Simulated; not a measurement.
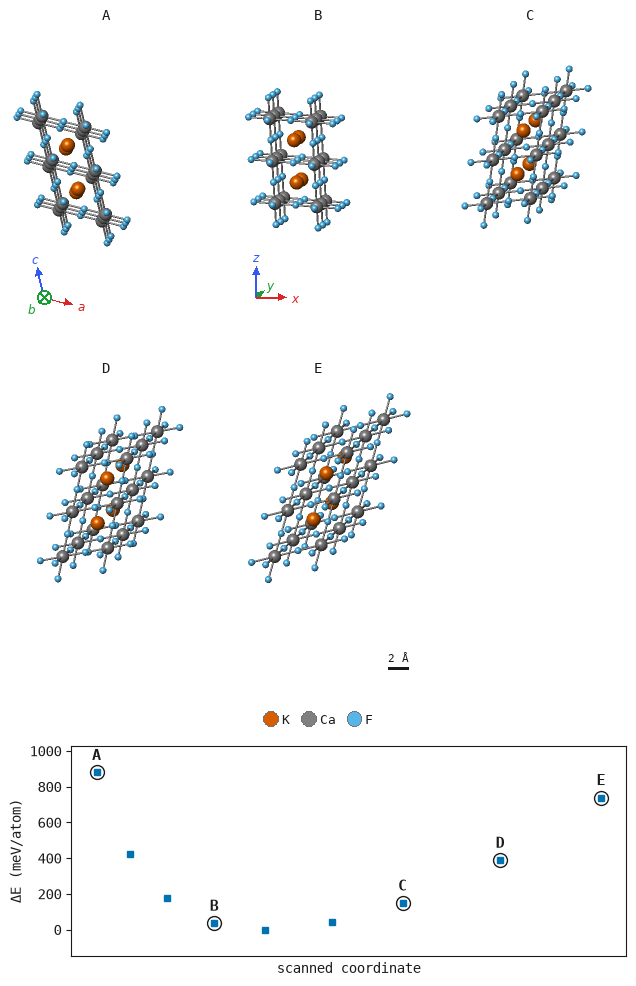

Frames of a one-coordinate scan of crystalline KCaF₃ (Pm-3m). x, y and z are the Cartesian axes of the input. A ball-and-stick model of the cell of the calculation, repeated 1 × 2 × 2 with one cell outlined, seen along the b axis, with a slight tilt.

The calculation used DFT PBEsol, scalar-relativistic, plane waves, PAW. (plane-wave cutoff 420 eV; k-point mesh 6 × 6 × 6; occupations gaussian; smearing width 0.05 eV; no spin polarisation). Energies (free energies at the smearing named) are counted from the cell as listed in its source, which wasn't relaxed.

What is being scanned?

The ratio of the cell's length along [111] to its lengths across, counted as 1 for the reference, is changed at fixed volume (a trigonal path), with the atoms kept at their fractional coordinates. In the frames the relative ratio is 0.50 (A), 0.85 (B), 1.41 (C), 1.70 (D), 2.00 (E). The lowest computed point lies at the relative ratio 1.00 (0 meV/atom). The unrelaxed reference is under a pressure of −2.4 GPa. The distortion takes the space group from Pm-3m to R-3m. At the relative ratio 2.00 the cell of the drawing goes a 4.482 → 5.031 Å, b 4.482 → 5.031 Å, c 4.482 → 5.031 Å, α 90.0° → 60.0°, β 90.0° → 60.0°, γ 90.0° → 60.0°.

Time and hardware: 9 of the runs behind this (PBEsol single point; inputs of 5 atoms) took 2.5 to 4.8 s of wall time each (median 4 s), on one thread (processor not recorded). The program was a development build.
